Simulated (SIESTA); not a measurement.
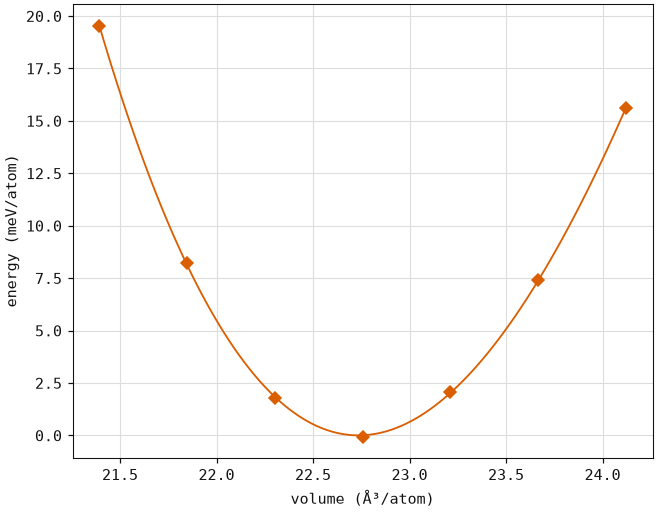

The figure shows the energy against volume.

Computed with SIESTA 5.4.2: DFT in numerical atomic orbitals with pseudopotentials, no spin polarisation; energies at scaled volumes of the given cell, shape and fractions fixed, counted from the fit's minimum, third-order Birch-Murnaghan fit. Level: PBE with D3(BJ).

For which of these solids was it computed?
A. BP, F-43m (No. 216)
B. ZnSe, F-43m (No. 216)
C. Ge, Fd-3m (No. 227)

B, ZnSe: energy from −0.08 meV/atom to 19.54 meV/atom, V0 22.73 Å³/atom, B0 68.3 GPa. The others give: Ge, energy from −0.21 meV/atom to 52.13 meV/atom, V0 23.57 Å³/atom, B0 63 GPa; BP, energy from 0.01 meV/atom to 23.44 meV/atom, V0 11.68 Å³/atom, B0 165 GPa.

For BP, limits of the calculation: mulliken charges of long orbitals.

For ZnSe, limits of the calculation: mulliken charges of long orbitals; short basis over semicore shells; valence orbitals made in semicore potential.

Run times: 3 timed runs behind this (PBE+D3(BJ) equation of state; inputs of 2 atoms) took 2.8 to 15 min of wall time each, on one thread of Intel Xeon 6975P-C (Granite Rapids) or Intel Xeon Platinum 8259CL (Skylake/Cascade Lake). The hosts were shared with other jobs.
